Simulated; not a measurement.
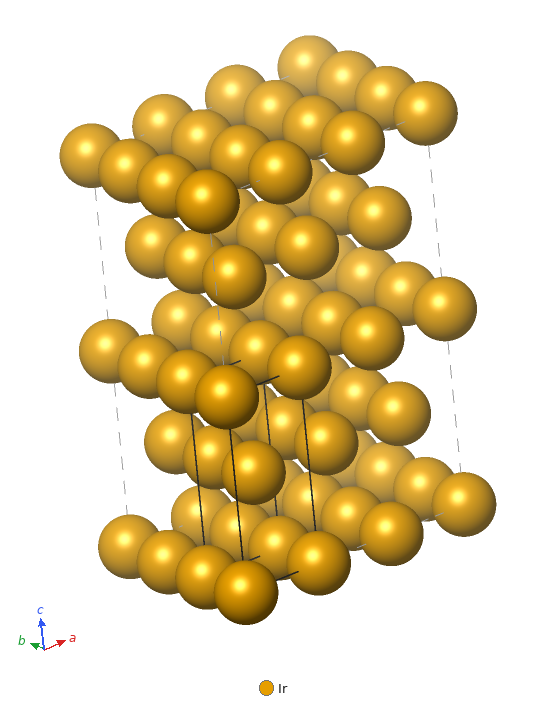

The crystal in a spheres-only representation, seen slightly off an axis. The solid frame is a single unit cell within a 3×3×2 block.

Describe the crystal.

- The element is iridium.
- Within 0.01 Å the space group is Fm-3m (No. 225), face-centred cubic: face-centred cubic (Cu type).
- The cell holds two atoms.
- Ir is surrounded by twelve Ir in a cuboctahedral arrangement.

Starting structure: a structure as deposited in the Crystallography Open Database. The cell was then strained or its atoms displaced on purpose. The atoms were relaxed in a fixed cell with DFT PBE, scalar-relativistic, plane waves, PAW.

The PBE relaxation behind this needed 4.7 min of wall time on one thread of Intel Xeon at 2.5 GHz (Skylake/Cascade Lake). Shared host; development build.
